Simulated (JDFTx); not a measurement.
# Energy of RuSi along an even scaling of the cell

System: RuSi (Pm-3m, 2 atoms in the cell).
Method: Kohn-Sham DFT of a periodic cell, PBEsol, PseudoDojo-SR-PBEsol-0.4.1-standard, no spin polarisation (JDFTx 1.7.0 (patched build)).

The 7 runs differ only in the geometry, by an even scaling of the cell at fixed fractional positions. The structure derives from a Materials Project entry.

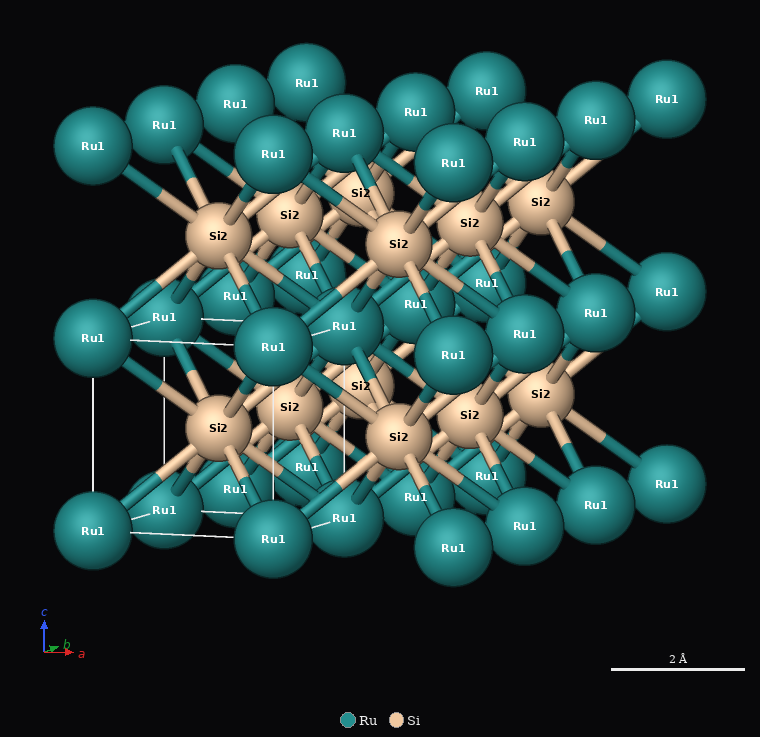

Figure 1. The structure of run 4 (ball-and-stick view of the cell of the calculation, repeated 2 × 3 × 2, seen slightly off an axis; atoms are numbered from 1 in the order of the input).

## Input of run 4
```
lattice \
    5.5106758377     0.0000000000     0.0000000000 \
    0.0000000000     5.5106758377     0.0000000000 \
    0.0000000000     0.0000000000     5.5106758377
coords-type Lattice
ion Ru     0.0000000000     0.0000000000     0.0000000000 1
ion Si     0.5000000000     0.5000000000     0.5000000000 1

ion-species pseudo/Ru.upf
ion-species pseudo/Si.upf
elec-cutoff 42 336
elec-ex-corr gga-PBEsol
kpoint-folding 9 9 9
elec-smearing Fermi 0.0018374661
elec-n-bands 16
electronic-SCF nIterations 100 energyDiffThreshold 1e-09
electronic-minimize nIterations 30 energyDiffThreshold 1e-7
forces-output-coords Cartesian

dump-name run.$VAR
dump End Ecomponents EigStats BandEigs Kpoints Forces Stress ElecDensity Dtot KEdensity
```

Command:
```bash
jdftx -c 1 -i SiRu.in -o SiRu.out
```

Lattice vectors (Å) and fractional positions of run 4:
```
   2.916124    0.000000    0.000000
   0.000000    2.916124    0.000000
   0.000000    0.000000    2.916124
Ru  0.000000  0.000000  0.000000
Si  0.500000  0.500000  0.500000
```

Run 6 differs from it as follows:
```diff
-    5.5106758377     0.0000000000     0.0000000000 \
-    0.0000000000     5.5106758377     0.0000000000 \
-    0.0000000000     0.0000000000     5.5106758377
+    5.5831930463     0.0000000000     0.0000000000 \
+    0.0000000000     5.5831930463     0.0000000000 \
+    0.0000000000     0.0000000000     5.5831930463
```

## Results, with one run withheld

| run | volume per atom (Å³) | free energy per atom, from the lowest run given (meV) | pressure (GPa) |
| --- | --- | --- | --- |
| 1 | 11.655 | 36.71 | 18.01 |
| 2 | 11.903 | 14.38 | 10.91 |
| 3 | 12.151 | 2.47 | 4.51 |
| 4 | 12.399 | 0.00 | −1.28 |
| 5 | 12.647 | 6.01 | −6.47 |
| 6 | 12.895 | ? | ? |
| 7 | 13.143 | 40.02 | −15.25 |

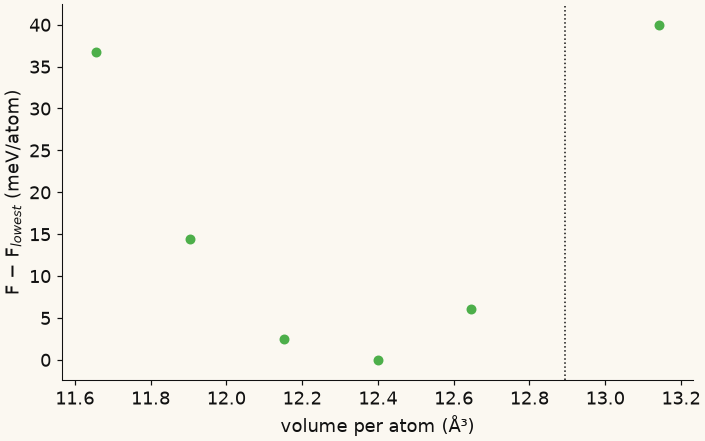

Figure 2. Free energy per atom of the runs given; the dotted line marks run 6.

Fit the runs given and predict run 6.

A cubic polynomial in V^(−2/3) (the Birch–Murnaghan form), fitted to the 6 runs given, misses them by at most 0.02 meV per atom. With x = V^(−2/3) − 0.18767 Å⁻², it reads F = −0.068449 + 608.67 x + 6.8865e+05 x² + 5.4909e+05 x³ (meV per atom). At run 6 it gives 19.59 meV per atom, and the run itself gives 19.62. The slope of the fit gives a pressure −dF/dV of −11.07 GPa there, and the run prints −11.10 GPa. The fit has its minimum at 12.344 Å³ per atom, where V d²F/dV² gives 278 GPa: the bulk modulus at this level, since symmetry fixes the shape and the positions.

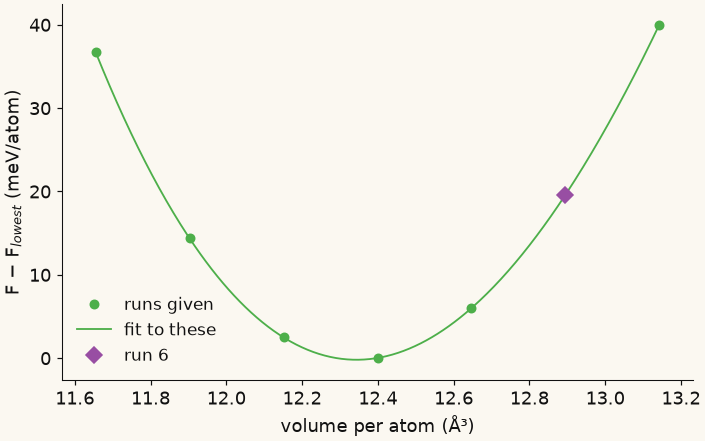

Figure 3. The fit and the withheld run.

## Some lines of the output (run 6)
```
[...]
unit cell volume = 174.04
     Etot =      -99.3018891004394106
        F =      -99.3020078474121135
	HOMO-LUMO gap: +0.006532
	Optical gap  : +0.020681 at state 33 ( [ +0.333333 +0.444444 +0.444444 ] spin 0 )
```

Run times: 7 timed runs behind this (PBEsol equation of state; inputs of 2 atoms) took 32 to 57 s of wall time each (median 55 s), on one thread of Arm Neoverse V1. The hosts were shared with other jobs.
